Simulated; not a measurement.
Consider TiNi.

Space group P-1; computed without spin polarisation. The cell comes from a database of computed structures, not from a measurement.

```xyz
4
Lattice="2.7999 0.0000 0.0000 -0.0013 4.1711 0.0000 -0.4519 -0.0091 4.6491" Properties=species:S:1:pos:R:3 pbc="T T T"
Ti    0.8971    1.0382    3.3086
Ti    1.4496    3.1238    1.3404
Ni    2.3688    3.1231    3.8213
Ni   -0.0221    1.0389    0.8278
```

All numbers below come from DFT PBE, scalar-relativistic, plane waves, PAW.

Q: Which states lie at the band edges, or at the Fermi level if it is a metal?

A: The calculation finds no gap at the Fermi level.
The states at the Fermi level: Ti 3d (65 %) and Ni 3d (30 %) by Löwdin projection on a minimal orbital set; in space Ti about 55 % and Ni about 45 %.

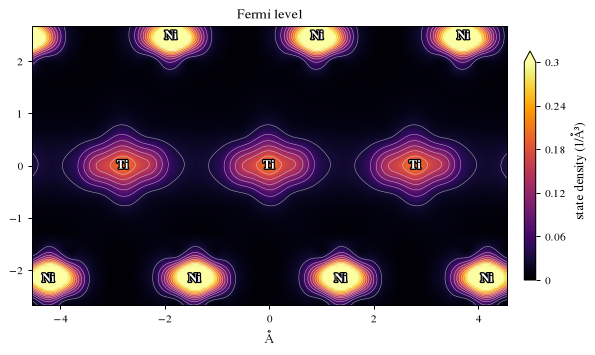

Computed densities of these states (window −0.25 to +0.25 eV about the Fermi level) on the (010) plane of the conventional cell.

In a PAW calculation such maps are meaningful between the atoms, not at the nuclei.

Timing: of two timed runs behind this (inputs of 4 atoms), the shorter took 51 s of wall time and the longer 79 s, on one thread of Arm Neoverse V2. Launch command: `dft run input.yaml --threads 1 --pin off --max-ram 2560MiB --backend cpu --events-out ev --progress --plain --runs-dir out`. The hosts were shared, and the program was a development build.
